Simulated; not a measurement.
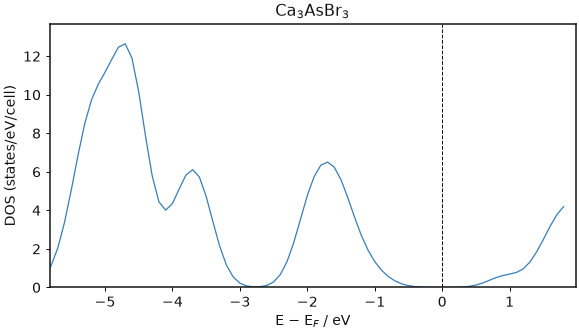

Density of states. Energies are counted from the Fermi level. The DOS curve is built from the levels of the k mesh with Gaussians 0.55 eV wide, which also blur the band edges; ripples of that width can come from the mesh.

System: Ca3AsBr3, space group Pm-3m (No. 221), 7 atoms in the cell, relaxed with r2SCAN.

```cif
data_structure
_symmetry_space_group_name_H-M 'P 1'
_symmetry_Int_Tables_number 1
_cell_length_a 5.9216
_cell_length_b 5.9216
_cell_length_c 5.9216
_cell_angle_alpha 90.000
_cell_angle_beta 90.000
_cell_angle_gamma 90.000
_cell_volume 207.64
loop_
_atom_site_label
_atom_site_type_symbol
_atom_site_fract_x
_atom_site_fract_y
_atom_site_fract_z
_atom_site_occupancy
Ca1 Ca 0.50000 0.00000 0.00000 1
Ca2 Ca 0.00000 0.50000 0.00000 1
Ca3 Ca 0.00000 0.00000 0.50000 1
As1 As 0.00000 0.00000 0.00000 1
Br1 Br 0.00000 0.50000 0.50000 1
Br2 Br 0.50000 0.00000 0.50000 1
Br3 Br 0.50000 0.50000 0.00000 1
```

Level of theory: PBE, built-in PAW set, no spin polarisation, no spin-orbit coupling, 4×4×4 k mesh, 420 eV cutoff, Fermi-Dirac smearing of 0.02 eV.

### Metal or insulator, going by the density of states?

There is a gap; over the k points computed it is 1.64 eV (direct to within 0.02 eV).

### Where is the tallest peak of the filled states in the window?

Within the window shown, the tallest peak of the filled states lies 3.9 eV under the valence-band top, at about 13 states per eV and cell.

Spin-orbit coupling is left out, which matters for Br and As. LDA, GGA and most meta-GGA functionals understate gaps. The cell comes from a database of computed structures, and whether it is the stable form of this composition wasn't checked.

Cost: the PBE band structure behind this (7 atoms in its input) took 2.5 s of wall time on 4 threads of Intel Xeon 6975P-C (Granite Rapids). The command was `dft run input.yaml --threads 4 --pin off --max-ram 5529MiB --backend cpu --events-out ev --progress --plain --runs-dir out`. The host was shared, and the program was a development build.
